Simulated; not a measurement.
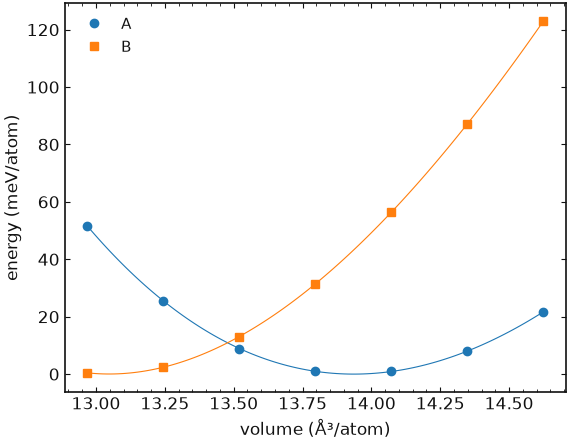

The figure compares two calculations of the energy against volume, each curve from its own zero. The first is for FePt, space group P4/mmm (No. 123).

The cell holds 2 atoms.

Calculation: plane-wave DFT, collinear spins; energies at scaled volumes of the given cell, shape and fractions fixed, counted from the fit's minimum, third-order Birch-Murnaghan fit. Level: r2SCAN, collinear spin.

- k mesh: 10×10×7
- occupations: Fermi–Dirac
- smearing width: 0.05 eV
- potentials: built-in PAW
- wave cutoff: 500 eV
- density cutoff: 2000 eV

In the second, the level changes from r2SCAN to LDA. The second calculation uses wave cutoff 420.0 eV.

Question: Which of A and B is the second calculation, and what did the change do?

Answer: B. The equilibrium volume falls from 13.94 to 13.05 Å³/atom (−6.4 %) and the bulk modulus rises from 220 to 264 GPa (+20 %).

For r2SCAN, limits of the calculation: spin-orbit coupling left out, heavy elements; state may lie high; the atomic fractions, and in a volume scan the shape, are frozen while scaling, which makes layered, chain and framework solids too stiff.

For LDA, limits of the calculation: spin-orbit coupling left out, heavy elements; the atomic fractions, and in a volume scan the shape, are frozen while scaling, which makes layered, chain and framework solids too stiff.

V0 and the bulk modulus come from third-order Birch–Murnaghan fits.

Wall time of the runs with 2 atoms in the input: LDA single point (7 runs), 3.9 to 4.8 s each; r2SCAN single point (7 runs), 10 to 14 s each; LDA equation of state, 31 s; r2SCAN equation of state, 84 s. They ran on 2 threads of Arm Neoverse V2. Each time covers all that its run computed. The hosts were shared, so the times are rough. The program was a development build.
